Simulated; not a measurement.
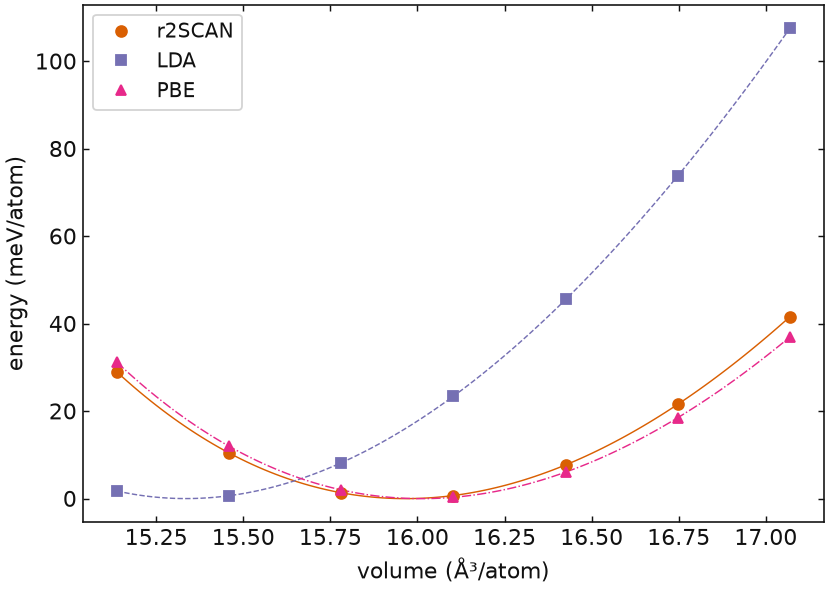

The plot gives the computed energy against volume, with one curve for each functional, for NbP (space group I4_1md).

How it was computed, with an electronic-structure code: plane-wave DFT, no spin polarisation; energies at scaled volumes of the given cell, shape and fractions fixed, counted from the fit's minimum, third-order Birch-Murnaghan fit. All runs: no spin polarisation.

- k mesh: 11×11×11
- occupations: Fermi–Dirac
- smearing width: 0.05 eV
- potentials: built-in PAW

Settings that differ: r2SCAN: density cutoff 2000 eV, wave cutoff 500 eV; LDA: density cutoff 1680 eV, wave cutoff 420 eV; PBE: density cutoff 1680 eV, wave cutoff 420 eV.

Tabulate the plotted points.

r2SCAN:
| volume (Å³/atom) | energy (meV/atom) |
| --- | --- |
| 15.14 | 28.99 |
| 15.46 | 10.45 |
| 15.78 | 1.34 |
| 16.10 | 0.71 |
| 16.43 | 7.70 |
| 16.75 | 21.56 |
| 17.07 | 41.59 |

LDA:
| volume (Å³/atom) | energy (meV/atom) |
| --- | --- |
| 15.14 | 2 |
| 15.46 | 1 |
| 15.78 | 8 |
| 16.10 | 23 |
| 16.43 | 46 |
| 16.75 | 74 |
| 17.07 | 108 |

PBE:
| volume (Å³/atom) | energy (meV/atom) |
| --- | --- |
| 15.14 | 31.18 |
| 15.46 | 11.98 |
| 15.78 | 2.00 |
| 16.10 | 0.31 |
| 16.43 | 6.07 |
| 16.75 | 18.51 |
| 17.07 | 36.97 |

Note: the atomic fractions, and in a volume scan the shape, are frozen while scaling, which makes layered, chain and framework solids too stiff.

Wall times with 4 atoms in the input: LDA single point (7 runs), 3.3 to 5.6 s each; PBE single point (7 runs), 3.2 to 5.8 s each; r2SCAN single point (7 runs), 7.7 to 12 s each; LDA equation of state, 29 s; PBE equation of state, 34 s; r2SCAN equation of state, 62 s. They ran on 2 threads of Intel Xeon 6975P-C (Granite Rapids). This isn't a like-for-like benchmark. The hosts were shared, so the times are rough. The program was a development build.
